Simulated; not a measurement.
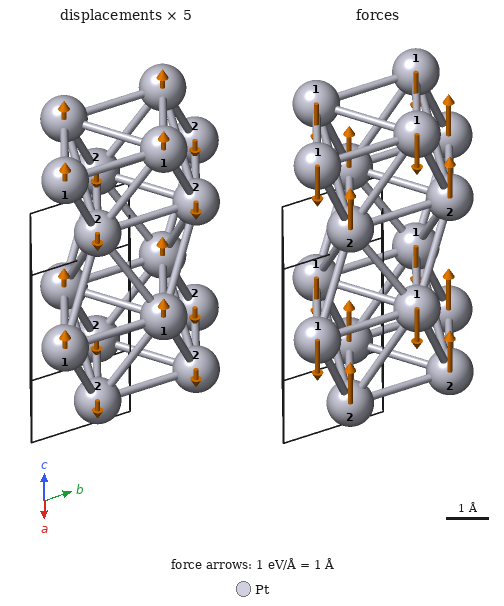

Left: a symmetric starting cell of Pt, with orange arrows for the displacements applied to it (without the part that the change of the cell carries along). Right: the displaced structure with the computed forces. Besides, the cell is strained by +4.0 % along c and +1.0 % across it (volume +6.2 %). Style: ball-and-stick. Shown: the cell of the calculation, repeated 2 × 2 × 2 with one cell outlined, from a free direction.

These are results of DFT PBEsol, scalar-relativistic, plane waves, PAW, not measurements. Set-up: plane-wave cutoff 420 eV; k-point mesh 18 × 18 × 10; occupations gaussian; smearing width 0.1 eV; no spin polarisation.

Where do the forces point?

Answer. Atoms are displaced by 0.10 Å relative to the cell: Pt1 0.10 Å along +c. No relaxation follows. The starting cell wasn't computed here and needn't be at equilibrium, so the pressure needn't be due to the change alone. The pressure is −17.4 GPa (not all of it need come from the change, since the unchanged cell can be under pressure at this level too). The principal stresses (compression positive) are −16.0 GPa along c and −18.0 GPa across it. The largest forces, 1.2 eV/Å, act on Pt1 and Pt2; on Pt1 it points along −c. The forces point straight back along the displacements (cosine −1.00). Near-neighbour distances before and after: Pt–Pt 2.878 → 2.795 to 3.144 Å, Pt–Pt 2.761 → 2.789 Å. The space group (tolerance 0.01 Å) goes from P6_3/mmc (No. 194) to P-3m1 (No. 164).

Run time: the PBEsol single point behind this (2 atoms in its input) took 4.1 s (wall time) on one thread (processor not recorded). The command was `dft run input.yaml --threads 1 --pin off --max-ram 1331MiB --backend cpu --events-out ev --progress --plain --runs-dir out`. The program was a development build.
